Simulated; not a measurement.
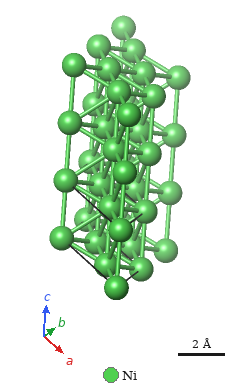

Crystalline Ni (set up in R-3m), before the relaxation. A ball-and-stick model of the cell of the calculation, repeated 1 × 2 × 3 with one cell outlined, seen slightly off an axis.

Case: film's bulk on the substrate's plane, third vector and atoms relaxed.

These are results of an electronic-structure code, DFT r2SCAN, scalar-relativistic, plane waves, PAW, not measurements.

Input file:
```yaml
crystal:
  lattice:
    - [4.0065530061, 0.0, 0.0]
    - [-2.0032765031, 3.4697766849, 0.0]
    - [-1.3355176687, 0.0, 2.1621136183]
  atoms:
    - { symbol: Ni, position: [0.3333333333, 0.6666666667, 0.0], spin: 0.9 }
    - { symbol: Ni, position: [0.0, 0.0, 0.0], spin: 0.9 }
    - { symbol: Ni, position: [0.6666666667, 0.3333333333, 0.0], spin: 0.9 }
basis:
  ecutwfc: 500
kpoints:
  mp_grid: { grid: [9, 9, 16] }
hamiltonian:
  xc: r2scan
scf:
  occupations: { method: gaussian, width: 0.1 }
output:
  forces: true
  stress: true
  eigenvalues: true
  populations: true
magnetization:
  spin_polarized: true
relax:
  adjacent_minimum: "off"
  f_tol: 0.01
  max_steps: 50
  cell: { fix: [a, b, gamma], stress_tol: 0.1 }
```

Launched with:
```bash
dft run input.yaml --threads 8 --pin off --max-ram 20480MiB --backend cpu --events-out ev --progress --plain --runs-dir out
```

Predict the outcome.

No atom moves by more than 0.005 Å relative to the cell. The drawn cell changes as follows: a = b unchanged at 4.007 Å, c 2.541 → 2.474 Å (−2.6 %), α 74.8° → 74.3°, β 121.7° → 122.7°; the volume changes by −3.7 %. Among the contacts that change: Ni1–Ni1 2.541 → 2.474 Å. The space group, which depends on the tolerance, stays R-3m (No. 166). The energy falls by 55.1 meV per cell of the calculation in 4 accepted moves (5 points after the start). All forces vanish by symmetry, so only the cell relaxes. The pressure goes from 17.76 to 26.61 GPa. At 1 point the geometry stayed and the basis and grid were re-selected for the new cell (energy shift of 1.1 meV per cell of the calculation at most each time). Cost: 3.6 min on 8 threads of Intel(R) Xeon(R) Processor @ 2.50GHz (Skylake/Cascade Lake), with other jobs on the host, peak memory 1.2 GiB.

The end point in the same view:

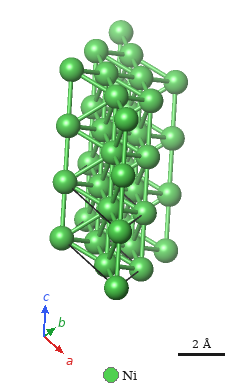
